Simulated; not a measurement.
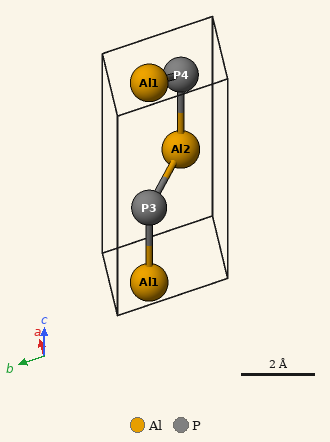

**Figure 1.** The input geometry (ball-and-stick view of the cell of the calculation, seen at an oblique angle; atoms are numbered from 1 in the order of the input). Near neighbours in the crystal (not all of them lie inside the picture): Al has 4 P at 2.32 to 2.33 Å; P has 4 Al at 2.32 to 2.33 Å.

AlP: single-point calculation

System: AlP (P6₃mc, 4 atoms in the cell).
Method: DFT, PBE, plane waves, PAW, Ueff = 40 eV on Al p, no spin polarisation.

The structure derives from a Materials Project entry. Some settings of this run were made unusual or wrong on purpose. Figures and captions count atoms from 1; the log counts them from 0 in places.

Input file:
```yaml
crystal:
  lattice:
    - [3.7820474478, 0.0, 0.0]
    - [-1.8910237239, 3.2753491681, 0.0]
    - [0.0, 0.0, 6.2145617294]
  atoms:
    - { symbol: Al, position: [0.3333333333, 0.6666666667, 0.0002574478] }
    - { symbol: Al, position: [0.6666666667, 0.3333333333, 0.5002574478] }
    - { symbol: P, position: [0.3333333333, 0.6666666667, 0.3747425522] }
    - { symbol: P, position: [0.6666666667, 0.3333333333, 0.8747425522] }
basis:
  ecutwfc: 420
kpoints:
  mp_grid: { grid: [12, 12, 4] }
hamiltonian:
  xc: pbe
  hubbard: { sites: [{ species: Al, l: p, u_eff: 40.0 }] }
scf:
  occupations: { method: fixed }
  max_iter: 50
output:
  forces: true
  eigenvalues: true
  stress: true
```

Command:
```bash
dft run input.yaml --threads 1 --pin off --max-ram 3072MiB --backend cpu --events-out ev --progress --plain --runs-dir out
```

Log:
```
Al: projections on atomic orbitals take those of the free atom [Ne] 3s2 3p1, of charge +0.00 (hamiltonian.pseudopotentials.projection_atoms); the dataset's partial waves leave at most 3.3e-8 of an orbital's norm unspanned inside its sphere
P: projections on atomic orbitals take those of the free atom [Ne] 3s2 3p3, of charge +0.00 (hamiltonian.pseudopotentials.projection_atoms); the dataset's partial waves leave at most 1.0e-7 of an orbital's norm unspanned inside its sphere
Engine: dft, aarch64-unknown-linux-gnu
Pseudopotentials: kind: paw
Pseudopotential: Al, paw, valence charge 3, recommended cutoff 420 eV (normal), Al.paw
Pseudopotential: P, paw, valence charge 5, recommended cutoff 420 eV (normal), P.paw
Functional definition: PBE
  parameter kappa = 0.804
  parameter beta = 0.06672455060314922
  exchange = pbe_x(kappa = kappa, mu = beta*pi^2/3)
  correlation = pbe_c(beta = beta)
Crystal: 4 atoms, lattice volume = 76.983 Å³
Basis set: ecut = 420 eV, 1521 PW (Γ), exchange–correlation on 54×54×90 points (8 copies of the dense FFT grid, shifted against one another)
Bands: 12, of which v1, the nominal top of the filled ones, is band 8 counted from 1 (7 counted from 0)
Symmetry: 12 space group operations
Space group: P63mc (ITA 186), of the structure as read, at distance tolerance 4.3e-5 Å
k-points: 57 of 576 (time reversal used)
Non-local potential: Al, projectors of the file, l = 0: 2, l = 1: 2, l = 2: 1
Non-local potential: P, projectors of the file, l = 0: 2, l = 1: 2, l = 2: 2
PAW form: soft (Blöchl's): semilocal exchange-correlation on the pseudo side does not see the compensation charge
PAW one-centre angular grid: Al, 110 points (default); XC on 64 Gauss nodes
PAW one-centre angular grid: P, 110 points (default); XC on 64 Gauss nodes
Initial density: superposition of atomic densities (chi_scale 0.1, normalization cell, long waves of neutral atoms under a Hubbard term (reshape's long-wave potential 0.00 eV rms, cloud 2.28 Å wide))
Initial wavefunctions: pseudopotential atomic-orbital guess
Functional: x = pbe(κ = 0.804, μ = 0.2195149727645171), c = pbe(β = 0.06672455060314922)
SCF iter   1: F=—  HF=-2560.768450 eV  |F-HF|=—  |Δ(HF+E_count)|=         —  Δρ=9.00e-2  dr2=1.11e1  ethr=3.10e-3  ⟨swp⟩=5.7  Hψ=4699  notcnv=0  defer=105
preconditioner: auto → none  [insulator: Δε(μ)=3.891 eV  Ē_g=9.988 eV  n_scr=10 (ndim 8)  ℏωp=16.9 eV  f_vac=0.000  ε∞_Penn≈3.9]
SCF iter   2: F=—  HF=-2558.216222 eV  |F-HF|=—  |Δ(HF+E_count)|=    2.55e0  Δρ=2.20e-2  dr2=4.41e-1  ethr=3.10e-3  ⟨swp⟩=4.2  Hψ=2561  notcnv=0  defer=114
SCF iter   3: F=—  HF=-2558.847467 eV  |F-HF|=—  |Δ(HF+E_count)|=   6.31e-1  Δρ=6.27e-3  dr2=2.56e-2  ethr=2.76e-3  ⟨swp⟩=3.6  Hψ=1805  notcnv=0  defer=114
SCF iter   4: F=—  HF=-2559.009570 eV  |F-HF|=—  |Δ(HF+E_count)|=   1.62e-1  Δρ=8.43e-4  dr2=4.55e-4  ethr=1.60e-4  ⟨swp⟩=4.3  Hψ=1990  notcnv=0  defer=114
SCF iter   5: F=—  HF=-2559.009698 eV  |F-HF|=—  |Δ(HF+E_count)|=   1.28e-4  Δρ=3.40e-4  dr2=1.37e-4  ethr=2.85e-6  ⟨swp⟩=3.5  Hψ=1853  notcnv=0  defer=114
SCF iter   6: F=—  HF=-2559.009657 eV  |F-HF|=—  |Δ(HF+E_count)|=   4.10e-5  Δρ=3.81e-5  dr2=1.05e-6  ethr=8.55e-7  ⟨swp⟩=3.6  Hψ=1491  notcnv=0  defer=114
SCF iter   7: F=—  HF=-2559.009659 eV  |F-HF|=—  |Δ(HF+E_count)|=   1.60e-6  Δρ=6.98e-6  dr2=3.33e-8  ethr=6.25e-10  ⟨swp⟩=16.7  Hψ=8645  notcnv=0
SCF iter   8: F=-2559.009659 eV  HF=-2559.009659 eV  |F-HF|=1.37e-9  |Δ(HF+E_count)|=   4.82e-8  Δρ=1.01e-6  dr2=4.76e-10  ethr=2.08e-10  ⟨swp⟩=3.2  Hψ=3420  notcnv=0
SCF 1 converged in 8 iterations: F = -2559.009659 eV  dr2 = 4.76e-10
  greatest PAW one-centre occupation: 0.844 electrons in one spin orbital (limit 2), on the P atom at site 3 (counted from 0), in its partial waves of l = 0
SCF converged after 8 iterations
Free energy (F): -2559.009659 eV
Harris-Foulkes:  -2559.009659 eV  (|F-HF|=1.37e-9)
Internal energy: -2559.009659 eV  (E = F + TS)
E sigma→0 (E₀):  -2559.009659 eV
Fermi energy:    7.676033 eV
--- Per-component energies (eV) ---
  E_band       = 61.868331
  E_kinetic    = 224.381826
  E_local      = -191.987855  (includes V_loc(G=0)·N_el)
  E_nonlocal   = 99.254071
  E_hartree    = 66.125348
  E_xc         = -211.709385
  E_vxc        = -190.575230  (∫ρ·V_xc dr)
  E_hubbard    = 11.749261  (on-site DFT+U / exact-exchange correction)
  E_vhub       = 11.109723  (the Hubbard potential's part of the band-sum identity)
  E_paw        = -2073.987999  (= ΣΔE_a)
  E_vpaw       = -22.564949  (= ΣTr[D̂ρ^β])
  E_aug_tail   = 0.000003  (compensation charges beyond the density's cutoff)
  E_ewald      = -482.834928
  E_smearing   = -0.000000  (= −TS)
  E_closure    = -0.000000  (closes the sum)
  Σ components = -2559.009659   (vs F -2559.009659, Δ=0.00e0)
--- Forces (eV/Å), atoms counted from 1 ---
  atom   1  Al    -0.00000000    -0.00000000    -0.46631424
  atom   2  Al    -0.00000000     0.00000000    -0.46631424
  atom   3  P      0.00000000    -0.00000000     0.46631780
  atom   4  P      0.00000000     0.00000000     0.46631780
  max |Σ_I F_I| component: 7.12e-6 eV/Å
--- Stress (GPa, compression-positive) ---
       40.621869      -0.000000       0.000000
       -0.000000      40.621869      -0.000000
        0.000000       0.000000      39.126335
  P = ⅓ Tr σ = 40.1234 GPa (401.234 kbar)
--- Band table (eV; the first three rows and the last of 57) ---
  k-point 0: bands = ["-5.3123", "-2.1657", "3.5209", "7.1558", "7.1558", "7.1571", "7.2128", "7.2128", "10.6178", "11.7434", "13.1435", "13.1435"]
  k-point 1: bands = ["-3.9569", "-2.1848", "3.6891", "6.0401", "7.1211", "7.1211", "7.1589", "7.1589", "11.3832", "11.7662", "13.7192", "13.7192"]
  k-point 2: bands = ["-2.5946", "-2.5946", "4.5125", "4.5125", "7.0980", "7.0980", "7.0980", "7.0980", "11.7719", "11.7719", "15.2403", "15.2403"]
  k-point 56: bands = ["-0.5265", "-0.5265", "2.2371", "2.2371", "5.9638", "5.9638", "7.2424", "7.2424", "12.2574", "12.2574", "13.4965", "13.4965"]
Occupation matrices written to [file]
```

Outcome:

- outcome: converged
- space group (tolerance 0.01 Å): P6₃mc (186)
- electrons treated: 16
- free energy: −2559.0097 eV
- Fermi energy: 7.676 eV
- gap on the k-point mesh: 2.73 eV
- pressure: 40.12 GPa
- largest force (length of the vector): 0.466 eV/Å
- hardware: 1 thread of Arm Neoverse V1, 24 GiB of memory available, shared host
- wall time: 11 s
- peak memory: 0.37 GiB

Diagnosis:

This input holds a deliberate fault: an enormous or negative U (`hamiltonian.hubbard`). Such a U drives the occupations to unphysical values. The program still converged, but the numbers can't be taken as results for the intended system.
